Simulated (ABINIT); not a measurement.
## Run report: AlRu, optical-spectrum calculation (part 2 of 2)

Continued. System: AlRu (2 atoms in the cell). Method: Kohn-Sham DFT of a periodic cell, LDA, PseudoDojo NC SR LDA v0.4.1 standard, no spin polarisation (ABINIT 10.8.3); cutoff 952.4 eV, 16×16×16 k-mesh, fermi-dirac of 0.2 eV. The structure derives from an entry of the Crystallography Open Database.

Geometry of the input (Å; fractional positions):
```
2.9916  0.0000  0.0000
0.0000  2.9916  0.0000
0.0000  0.0000  2.9916
Ru 0.5000  0.5000  0.5000
Al 0.0000  0.0000  0.0000
```

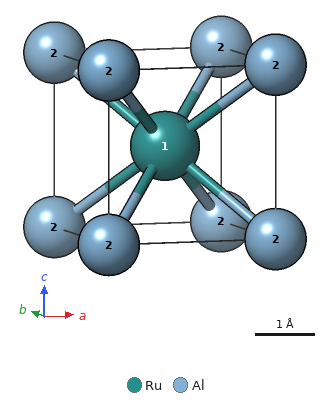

The structure as given in the input (ball-and-stick view of the cell of the calculation, seen slightly off an axis; atoms are numbered from 1 in the order of the input). An atom can appear more than once, as a periodic image.

Log, continued
```
--- !ResultsGS
iteration_state: {dtset: 1, }
comment   : Summary of ground state results
lattice_vectors:
- [  5.6533047,   0.0000000,   0.0000000, ]
- [  0.0000000,   5.6533047,   0.0000000, ]
- [  0.0000000,   0.0000000,   5.6533047, ]
lattice_lengths: [   5.65330,    5.65330,    5.65330, ]
lattice_angles: [ 90.000,  90.000,  90.000, ] # degrees, (23, 13, 12)
lattice_volume:   1.8067879E+02
convergence: {deltae: -1.421E-12, res2:  3.405E-15, residm:  1.939E-03, diffor: null, }
etotal    :  -1.03545524E+02
entropy   :   0.00000000E+00
fermie    :   4.71425134E-01
cartesian_stress_tensor: # hartree/bohr^3
- [  3.23369429E-04,   0.00000000E+00,   0.00000000E+00, ]
- [  0.00000000E+00,   3.23369429E-04,   0.00000000E+00, ]
- [  0.00000000E+00,   0.00000000E+00,   3.23369429E-04, ]
pressure_GPa:  -9.5139E+00
xred      :
- [  5.0000E-01,   5.0000E-01,   5.0000E-01, Ru]
- [  0.0000E+00,   0.0000E+00,   0.0000E+00, Al]
cartesian_forces: # hartree/bohr
- [ -0.00000000E+00,  -0.00000000E+00,  -0.00000000E+00, ]
- [ -0.00000000E+00,  -0.00000000E+00,  -0.00000000E+00, ]
force_length_stats: {min:   0.00000000E+00, max:   0.00000000E+00, mean:   0.00000000E+00, }
...

 Integrated electronic density in atomic spheres:
 ------------------------------------------------
 Atom  Sphere_radius  Integrated_density
    1        2.00000         12.95897320
    2        2.00000          0.99619243
================================================================================

 ----iterations are completed or convergence reached----

 Mean square residual over all n,k,spin=   26.963E-07; max=  19.388E-04
 reduced coordinates (array xred) for    2 atoms
       0.500000000000      0.500000000000      0.500000000000
       0.000000000000      0.000000000000      0.000000000000
 rms dE/dt=  0.0000E+00; max dE/dt=  0.0000E+00; dE/dt below (all hartree)
    1       0.000000000000      0.000000000000      0.000000000000
    2       0.000000000000      0.000000000000      0.000000000000

 cartesian coordinates (angstrom) at end:
    1      1.49579999897717     1.49579999897717     1.49579999897717
    2      0.00000000000000     0.00000000000000     0.00000000000000

 cartesian forces (hartree/bohr) at end:
    1     -0.00000000000000    -0.00000000000000    -0.00000000000000
    2     -0.00000000000000    -0.00000000000000    -0.00000000000000
 frms,max,avg= 0.0000000E+00 0.0000000E+00   0.000E+00  0.000E+00  0.000E+00 h/b

 cartesian forces (eV/Angstrom) at end:
    1     -0.00000000000000    -0.00000000000000    -0.00000000000000
    2     -0.00000000000000    -0.00000000000000    -0.00000000000000
 frms,max,avg= 0.0000000E+00 0.0000000E+00   0.000E+00  0.000E+00  0.000E+00 e/A
 length scales=  1.000000000000  1.000000000000  1.000000000000 bohr
              =  0.529177210544  0.529177210544  0.529177210544 angstroms
 Fermi (or HOMO) energy (hartree) =   0.47143   Average Vxc (hartree)=  -0.47021
 Eigenvalues (hartree) for nkpt= 120  k points:
 kpt#   1, nband= 14, wtk=  0.00195, kpt=  0.0313  0.0313  0.0313 (reduced coord)
  -2.16457   -1.06242   -1.06241   -1.06241    0.11544    0.33779    0.33779    0.47352
   0.47438    0.47438    0.68888    0.68888    0.69025    0.87706
      occupation numbers for kpt#   1
   2.00000    2.00000    2.00000    2.00000    2.00000    2.00000    2.00000    0.85874
   0.80145    0.80145    0.00000    0.00000    0.00000    0.00000
 prteigrs : prtvol=0 or 1, do not print more k-points.

--- !EnergyTerms
iteration_state     : {dtset: 1, }
comment             : Components of total free energy in Hartree
kinetic             :  3.37098706331660E+01
hartree             :  2.27343599076796E+01
xc                  : -1.82176604802353E+01
Ewald energy        : -7.33084216156289E+01
psp_core            :  2.19565464807140E+00
local_psp           : -7.85717466706110E+01
non_local_psp       :  7.91944913555412E+00
internal            : -1.03538494442004E+02
'-kT*entropy'       : -7.02960423927883E-03
total_energy        : -1.03545524046243E+02
total_energy_eV     : -2.81761724886484E+03
band_energy         : -6.71891756841678E+00
...

 Cartesian components of stress tensor (hartree/bohr^3)
  sigma(1 1)=  3.23369429E-04  sigma(3 2)=  0.00000000E+00
  sigma(2 2)=  3.23369429E-04  sigma(3 1)=  0.00000000E+00
  sigma(3 3)=  3.23369429E-04  sigma(2 1)=  0.00000000E+00

-Cartesian components of stress tensor (GPa)         [Pressure= -9.5139E+00 GPa]
- sigma(1 1)=  9.51385705E+00  sigma(3 2)=  0.00000000E+00
- sigma(2 2)=  9.51385705E+00  sigma(3 1)=  0.00000000E+00
- sigma(3 3)=  9.51385705E+00  sigma(2 1)=  0.00000000E+00

================================================================================
== DATASET  2 ==================================================================

--- !DatasetInfo
iteration_state: {dtset: 2, }
dimensions: {natom: 2, nkpt: 120, mband: 20, nsppol: 1, nspinor: 1, nspden: 1, mpw: 1806, }
cutoff_energies: {ecut:  35.0, pawecutdg:  -1.0, }
electrons: {nelect:   1.90000000E+01, charge:   0.00000000E+00, occopt:   3.00000000E+00, tsmear:   7.34986000E-03, }
meta: {optdriver: 0, ionmov: 0, optcell: 0, iscf: -3, paral_kgb: 0, }
...

 mkfilename : getden/=0, take file _DEN from output of DATASET   1.

 Exchange-correlation functional for the present dataset will be:
  LDA: Perdew-Wang 92 LSD fit to Ceperley-Alder data - ixc=7
  J.P.Perdew and Y.Wang, PRB 45, 13244 (1992)

 Real(R)+Recip(G) space primitive vectors, cartesian coordinates (Bohr,Bohr^-1):
 R(1)=  5.6533047  0.0000000  0.0000000  G(1)=  0.1768877  0.0000000  0.0000000
 R(2)=  0.0000000  5.6533047  0.0000000  G(2)=  0.0000000  0.1768877  0.0000000
 R(3)=  0.0000000  0.0000000  5.6533047  G(3)=  0.0000000  0.0000000  0.1768877
 Unit cell volume ucvol=  1.8067879E+02 bohr^3
 Angles (23,13,12)=  9.00000000E+01  9.00000000E+01  9.00000000E+01 degrees

 getcut: wavevector=  0.0000  0.0000  0.0000  ngfft=  32  32  32
         ecut(hartree)=     35.000   => boxcut(ratio)=   2.12544
--------------------------------------------------------------------------------

================================================================================

--- !BeginCycle
iteration_state: {dtset: 2, }
solver: {iscf: -3, nstep: 120, nline: 4, wfoptalg: 0, }
tolerances: {tolwfr: 1.00E-12, }
...

     iter   Etot(hartree)      deltaE(h)  residm     vres2
 Non-SCF case, kpt    1 (  0.03125  0.03125  0.03125), residuals and eigenvalues=
  6.37E-13  3.41E-13  5.15E-13  5.61E-13  1.98E-13  4.25E-13  2.53E-13  7.62E-13
  4.01E-13  6.54E-13  7.70E-13  3.58E-13  2.08E-13  6.10E-13  6.77E-13  6.52E-13
  6.15E-08  3.46E-06  2.70E-06  8.19E-04
 -2.1646E+00 -1.0624E+00 -1.0624E+00 -1.0624E+00  1.1544E-01  3.3779E-01
  3.3779E-01  4.7352E-01  4.7438E-01  4.7438E-01  6.8888E-01  6.8888E-01
  6.9025E-01  8.7706E-01  8.7706E-01  1.0198E+00  1.1914E+00  1.1914E+00
  1.2019E+00  1.2425E+00
 prteigrs : prtvol=0 or 1, do not print more k-points.

--- !ResultsGS
iteration_state: {dtset: 2, }
comment   : Summary of ground state results
lattice_vectors:
- [  5.6533047,   0.0000000,   0.0000000, ]
- [  0.0000000,   5.6533047,   0.0000000, ]
- [  0.0000000,   0.0000000,   5.6533047, ]
lattice_lengths: [   5.65330,    5.65330,    5.65330, ]
lattice_angles: [ 90.000,  90.000,  90.000, ] # degrees, (23, 13, 12)
lattice_volume:   1.8067879E+02
convergence: {deltae:  0.000E+00, res2:  0.000E+00, residm:  9.975E-13, diffor:  0.000E+00, }
etotal    :  -1.03545524E+02
entropy   :   0.00000000E+00
fermie    :   4.71425132E-01
cartesian_stress_tensor: null
pressure_GPa: null
xred      :
- [  5.0000E-01,   5.0000E-01,   5.0000E-01, Ru]
- [  0.0000E+00,   0.0000E+00,   0.0000E+00, Al]
cartesian_forces: null
force_length_stats: {min: null, max: null, mean: null, }
...

 Integrated electronic density in atomic spheres:
 ------------------------------------------------
 Atom  Sphere_radius  Integrated_density
    1        2.00000         12.95897319
    2        2.00000          0.99619243
================================================================================

 ----iterations are completed or convergence reached----

 Mean square residual over all n,k,spin=   47.455E-14; max=  99.747E-14
 reduced coordinates (array xred) for    2 atoms
       0.500000000000      0.500000000000      0.500000000000
       0.000000000000      0.000000000000      0.000000000000

 cartesian coordinates (angstrom) at end:
    1      1.49579999897717     1.49579999897717     1.49579999897717
    2      0.00000000000000     0.00000000000000     0.00000000000000
 length scales=  1.000000000000  1.000000000000  1.000000000000 bohr
              =  0.529177210544  0.529177210544  0.529177210544 angstroms
 Eigenvalues (hartree) for nkpt= 120  k points:
 kpt#   1, nband= 20, wtk=  0.00195, kpt=  0.0313  0.0313  0.0313 (reduced coord)
  -2.16457   -1.06242   -1.06241   -1.06241    0.11544    0.33779    0.33779    0.47352
   0.47438    0.47438    0.68888    0.68888    0.69025    0.87706    0.87706    1.01978
   1.19137    1.19137    1.20193    1.24250
      occupation numbers for kpt#   1
   2.00000    2.00000    2.00000    2.00000    2.00000    2.00000    2.00000    0.85874
   0.80145    0.80145    0.00000    0.00000    0.00000    0.00000    0.00000    0.00000
   0.00000    0.00000    0.00000    0.00000
 prteigrs : prtvol=0 or 1, do not print more k-points.

--- !EnergyTerms
iteration_state     : {dtset: 2, }
comment             : Components of total free energy in Hartree
kinetic             :  3.37098705346876E+01
hartree             :  2.27343599076796E+01
xc                  : -1.82176604802353E+01
Ewald energy        : -7.33084216156289E+01
psp_core            :  2.19565464807140E+00
local_psp           : -7.85717466706110E+01
non_local_psp       :  7.91944912916078E+00
internal            : -1.03538494546876E+02
'-kT*entropy'       : -7.02960423945117E-03
total_energy        : -1.03545524151115E+02
...

--- !EnergyTermsDC
iteration_state     : {dtset: 2, }
comment             : '"Double-counting" decomposition of free energy'
band_energy         : -6.71891760461436E+00
Ewald energy        : -7.33084216156289E+01
psp_core            :  2.19565464807140E+00
xc_dc               : -2.57068098698309E+01
internal            : -1.03538494442003E+02
'-kT*entropy'       : -7.02960423945117E-03
total_energy_dc     : -1.03545524046242E+02
...

================================================================================
== DATASET  3 ==================================================================

--- !DatasetInfo
iteration_state: {dtset: 3, }
dimensions: {natom: 2, nkpt: 120, mband: 16, nsppol: 1, nspinor: 1, nspden: 1, mpw: 1806, }
cutoff_energies: {ecut:  35.0, pawecutdg:  -1.0, }
electrons: {nelect:   1.90000000E+01, charge:   0.00000000E+00, occopt:   3.00000000E+00, tsmear:   7.34986000E-03, }
meta: {optdriver: 8, wfk_task: 7, }
...

 mkfilename : getwfk/=0, take file _WFK from output of DATASET   2.

 Exchange-correlation functional for the present dataset will be:
  LDA: Perdew-Wang 92 LSD fit to Ceperley-Alder data - ixc=7
  J.P.Perdew and Y.Wang, PRB 45, 13244 (1992)

--------------------------------------------------------------------------------

 Computation of velocity matrix elements (DDK)

 Parameters extracted from the Abinit header:
    ecut:     35.0
    nkpt:    4096
    mband:   20
    nsppol:  1
    nspinor: 1
    useylm:  0
    inclvkb: 2
    bmin: 1, bmax: 20
    Computing diagonal and off-diagonal matrix elements
    Between band index bmin: 1, bmax: 20

== END DATASET(S) ==============================================================
================================================================================

 -outvars: echo values of variables after computation  --------
            acell      1.0000000000E+00  1.0000000000E+00  1.0000000000E+00 Bohr
           etotal1    -1.0354552405E+02
           etotal2    -1.0354552405E+02
           etotal3     0.0000000000E+00
            fcart1    -0.0000000000E+00 -0.0000000000E+00 -0.0000000000E+00
                      -0.0000000000E+00 -0.0000000000E+00 -0.0000000000E+00
            fcart3     0.0000000000E+00  0.0000000000E+00  0.0000000000E+00
                       0.0000000000E+00  0.0000000000E+00  0.0000000000E+00
            rprim      5.6533046744E+00  0.0000000000E+00  0.0000000000E+00
                       0.0000000000E+00  5.6533046744E+00  0.0000000000E+00
                       0.0000000000E+00  0.0000000000E+00  5.6533046744E+00
           strten1     3.2336942860E-04  3.2336942860E-04  3.2336942860E-04
                       0.0000000000E+00  0.0000000000E+00  0.0000000000E+00
           strten3     0.0000000000E+00  0.0000000000E+00  0.0000000000E+00
                       0.0000000000E+00  0.0000000000E+00  0.0000000000E+00
           xangst      1.4957999990E+00  1.4957999990E+00  1.4957999990E+00
                       0.0000000000E+00  0.0000000000E+00  0.0000000000E+00
             xred      5.0000000000E-01  5.0000000000E-01  5.0000000000E-01
                       0.0000000000E+00  0.0000000000E+00  0.0000000000E+00
 Calculation completed.
```

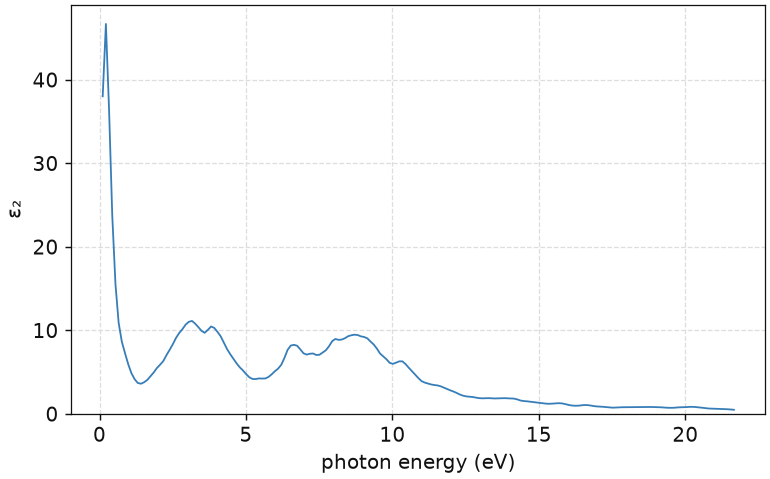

Imaginary part of the dielectric function (first component that the program prints). The highest peak, 46.7, lies at 0.22 eV.
